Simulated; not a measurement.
System: W.

Input file:

```
crystal:
  lattice:
    - [5.083, 0.0, 0.0]
    - [0.0, 5.083, 0.0]
    - [0.0, 0.0, 5.083]
  atoms:
    - { symbol: W, position: [0.0, 0.0, 0.0] }
    - { symbol: W, position: [0.5, 0.5, 0.5] }
    - { symbol: W, position: [0.0, 0.5, 0.25] }
    - { symbol: W, position: [0.0, 0.5, 0.75] }
    - { symbol: W, position: [0.25, 0.0, 0.5] }
    - { symbol: W, position: [0.75, 0.0, 0.5] }
    - { symbol: W, position: [0.5, 0.75, 0.0] }
    - { symbol: W, position: [0.5, 0.25, 0.0] }
kpoints:
  mp_grid:
    kspacing: 0.25
hamiltonian:
  xc: pbesol
  pseudopotentials:
    kind: paw
scf:
  occupations:
    method: cold
output:
  write_density: true
  write_potential: true
  volumetric_format: npy
  elf: true
  stress: true
  eigenvalues: true
```

Run with:

```sh
python report_w.py --filling cold
```

Below, planes, directions and counts refer to the conventional cell (a = 5.08 Å, b = 5.08 Å, c = 5.08 Å, α = 90.00°, β = 90.00°, γ = 90.00°).

Space group Pm-3n; computed pressure about −9 GPa in this cell.

Computed with an electronic-structure code, DFT PBEsol, plane waves, PAW.

### What will maps of the valence pseudo-density and electron localisation function show?

W–W (2.54 Å): the density is about 0.59 e/Å³ at the midpoint; the ELF is about 0.40 at the midpoint.
W–W (2.84 Å): the density is about 0.36 e/Å³ at the midpoint; the ELF is about 0.40 at the midpoint.

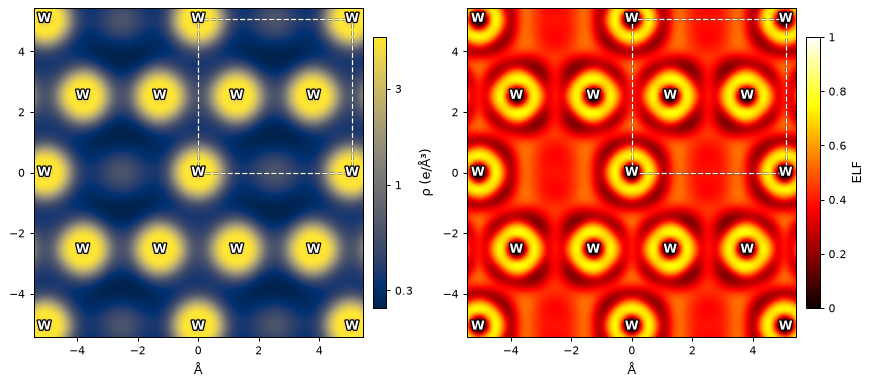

Computed valence pseudo-density and electron localisation function on the (001) plane of the conventional cell, in this order. 

Core electrons are frozen (PAW), and the valence fields are smoothed inside the atomic spheres.

The run behind this (8 atoms in its input) took 5.6 s on one thread of Arm Neoverse V2. The host was shared, so the time is rough. The program was a development build.
